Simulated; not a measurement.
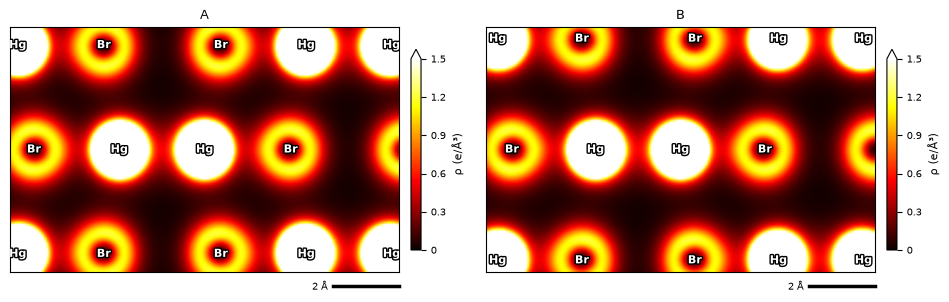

HgBr. The valence charge density (pseudo) of two cells that differ in size and shape, on the (110) plane of each (indices in the axes of the calculation cell), at one length scale and on one colour scale: B has 31.2 Å³ an atom and A 28.3.

Space group I4/mmm.

All numbers below come from an electronic-structure code, DFT PBEsol, scalar-relativistic, plane waves, PAW.

In a PAW calculation such maps are meaningful between the atoms, not at the nuclei.

The larger cell:

```
Hg Br
1.0
     4.74732    0.00000    0.00000
     0.00000    4.74732    0.00000
     0.00000    0.00000   11.08073
Hg Br
4 4
Direct
  0.00000 0.00000 0.11625
  0.50000 0.50000 0.38375
  0.50000 0.50000 0.61625
  0.00000 0.00000 0.88375
  0.00000 0.00000 0.34568
  0.50000 0.50000 0.15432
  0.50000 0.50000 0.84568
  0.00000 0.00000 0.65432
```

The smaller cell: a = 4.471 Å, b = 4.471 Å, c = 11.320 Å, α = 90.00°, β = 90.00°, γ = 90.00°.

**What does the compression do to the bonding and the properties?**

From the larger cell to the smaller, Hg–Br goes from 2.54 to 2.60 Å, and the density at its midpoint from 0.51 to 0.46 e/Å³; Hg–Hg goes from 2.58 to 2.58 Å; the pressure goes from −0.5 to 0.7 GPa; the Kohn–Sham gap goes from 2.2 eV to 1.6 eV.

Of two timed runs behind this (PBEsol cell relaxation; inputs of 8 atoms), the shorter needed 63 s of wall time and the longer 71 s, on one thread of Intel Xeon 6975P-C (Granite Rapids). Launch command: `dft run input.yaml --threads 1 --pin off --max-ram 2560MiB --backend cpu --events-out ev --progress --plain --runs-dir out`. The hosts were shared, and the program was a development build.
